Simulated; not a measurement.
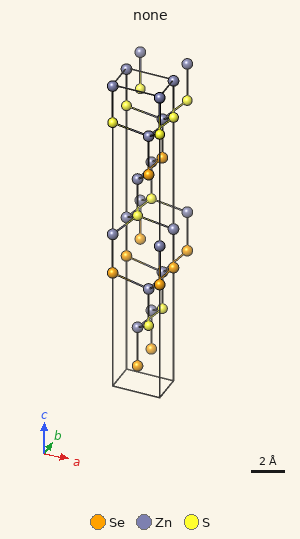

Crystalline Zn$_{2}$SeS (set up in R3m), relaxed (cell and atoms) with several dispersion corrections. The picture shows the result with none. A ball-and-stick model of the conventional cell (3 times the calculation's cell), repeated 1 × 2 × 1 with one cell outlined, seen slightly off an axis. Lengths and directions refer to the drawn axes.

Computed with an electronic-structure code: PBEsol, built-in PAW. (plane-wave cutoff 420 eV; k-point mesh 8 × 8 × 8; occupations fermi-dirac; smearing width 0.05 eV; no spin polarisation; cell and atoms relaxed; force threshold 0.01 eV/Å)

```json
{"dispersion correction": "D3(BJ)", "volume (Å³/atom)": "?", "a (Å)": "?", "c (Å)": "?"}
{"dispersion correction": "none", "volume (Å³/atom)": "20.742", "a (Å)": "3.884", "c (Å)": "19.051"}
{"dispersion correction": "D3(BJ)-ATM", "volume (Å³/atom)": "20.234", "a (Å)": "3.852", "c (Å)": "18.896"}
{"dispersion correction": "D4", "volume (Å³/atom)": "20.361", "a (Å)": "3.860", "c (Å)": "18.936"}
```

One row is withheld. What does the calculation give there?

Answer. With D3(BJ) the volume is the smallest of the series, below D3(BJ)-ATM (20.234). The calculation gives 20.142 Å³/atom (a = 3.846 Å, c = 18.868 Å). In order of volume: D3(BJ) < D3(BJ)-ATM < D4 < none; the spread is 3.0 %.

Whether another phase lies lower wasn't checked.

Time and hardware: 4 timed runs behind this (inputs of 4 atoms) took 15 to 21 s of wall time each, on 2 threads of Intel Xeon 6975P-C (Granite Rapids). For example: PBEsol cell relaxation, 15 s; PBEsol+D4 cell relaxation, 19 s; PBEsol+D3(BJ) cell relaxation, 21 s. Each time covers all that its run computed. The hosts were shared, so the times are rough. The program was a development build.
